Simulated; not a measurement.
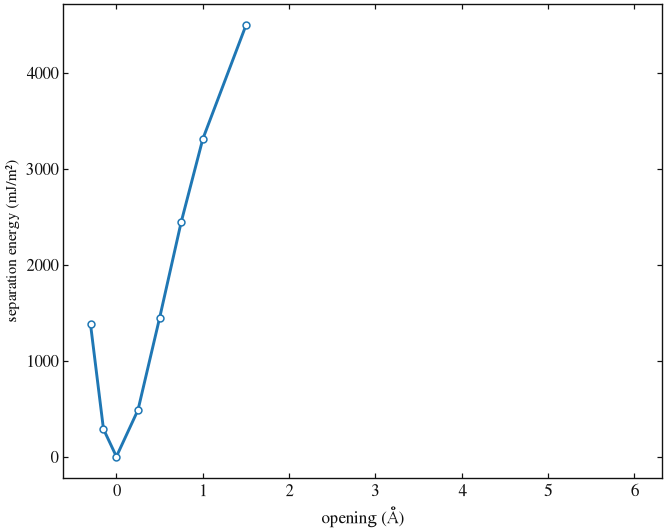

The picture above shows the separation energy against opening for AlN, space group F-43m (No. 216).

The given structure:
```
CELL_PARAMETERS angstrom
4.40317 0.00000 0.00000
0.00000 2.20159 -2.20159
0.00000 6.60476 6.60476
ATOMIC_POSITIONS crystal
Al 0.00000 0.00000 0.24998
Al 0.50000 0.50000 0.41665
Al 0.00000 0.00000 0.58332
Al 0.50000 0.50000 0.74998
Al 0.00000 0.00000 0.91665
Al 0.50000 0.50000 0.08332
N 0.75000 0.00000 0.41665
N 0.25000 0.50000 0.58332
N 0.75000 0.00000 0.74998
N 0.25000 0.50000 0.91665
N 0.75000 0.00000 0.08332
N 0.25000 0.50000 0.24998
```

Method: rigid opening of a crystal across a plane by lengthening cell vector c along the normal, one cut a cell, unrelaxed, by plane-wave density functional theory with PAW datasets, free energies less that of the undisturbed cell; scalar-relativistic. Level: PBE, no spin polarisation.

- wave cutoff: 420 eV
- k mesh: 5×7×3
- occupations: Gaussian
- smearing width: 0.05 eV
- k shift: (0, 0, 0) (mesh steps)
- start: relaxed
- height of the cut: 0 (fraction of cell vector c)

The points at opening 2.00 Å, 3.00 Å, 4.50 Å and 6.00 Å are left out of the plot. What values does the calculation give there?

```tsv
opening (Å)	separation energy (mJ/m²)
2.00	5093.5
3.00	5485.2
4.50	5568.7
6.00	5577.6
```

Caveats: odd k mesh can miss points on the zone edge.

Run times: 12 of the runs behind this (PBE single point; inputs of 12 atoms) took 4 to 7.6 s of wall time each (median 4.8 s), on 2 threads of Arm Neoverse V2. Launch command: `dft run input.yaml --threads 2 --pin off --max-ram 5120MiB --backend cpu --events-out ev --progress --plain --runs-dir out`. The hosts were shared with other jobs. The program was a development build.
